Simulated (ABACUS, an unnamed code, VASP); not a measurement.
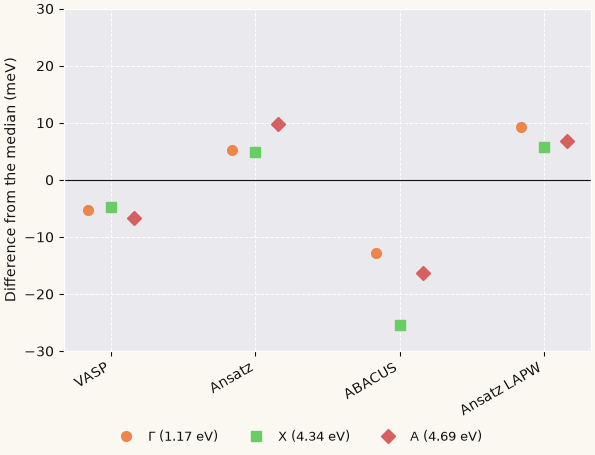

Lowest conduction level at each named k point, counted from the valence-band top at Γ, for SnO₂, space group P1 (No. 1), 6 atoms in the cell, atoms moved at random, drawn with an rms of 0.05 Å; a = 4.74 Å, b = 4.74 Å, c = 3.19 Å, α = 90.00°, β = 90.00°, γ = 90.00°. Four runs by three programs used PBE (no spin polarisation, no spin-orbit coupling) on the same cell and 6×6×8 k mesh. The plot shows each result less the median of the plane-wave and all-electron runs, which the legend gives. In reduced coordinates of the cell that was run, X is (0, 0.5, 0) and A is (0.5, 0.5, 0.5). The cell is at 11 GPa in the unnamed code.

What spread should one expect between these programs?

The plane-wave and all-electron programs (unnamed code, VASP, unnamed-code LAPW and ABACUS) agree within 32 meV at these points.

| program | kind | valence electrons | Γ (eV) | X (eV) | A (eV) |
| --- | --- | --- | --- | --- | --- |
| VASP | plane waves | 52 | 1.164 | 4.331 | 4.686 |
| unnamed code | plane waves | 52 | 1.174 | 4.340 | 4.702 |
| ABACUS | plane waves | 52 | 1.156 | 4.310 | 4.676 |
| unnamed-code LAPW | all-electron | – | 1.178 | 4.341 | 4.699 |

Settings. VASP PAW PBE potentials, release 64 (Sn_d, O), 520 eV cutoff, Fermi-Dirac smearing of 0.05 eV (VASP 6.6.1). Unnamed-code PAW, 420 eV cutoff, Fermi-Dirac smearing of 0.05 eV (unnamed code). PseudoDojo NC SR 0.4.1 PBE standard, 1143 eV cutoff, Fermi-Dirac smearing of 0.05 eV (ABACUS). all-electron LAPW, Fermi-Dirac smearing of 0.05 eV (unnamed code).

LDA, GGA and most meta-GGA functionals understate gaps.

Wall times with 6 atoms in the input: PBE single point in the unnamed code (2 runs), 13 s to 2.9 min each on 2 to 4 threads. They ran on various AMD EPYC and Intel Xeon processors. The hosts were shared with other jobs. The unnamed code was a development build.
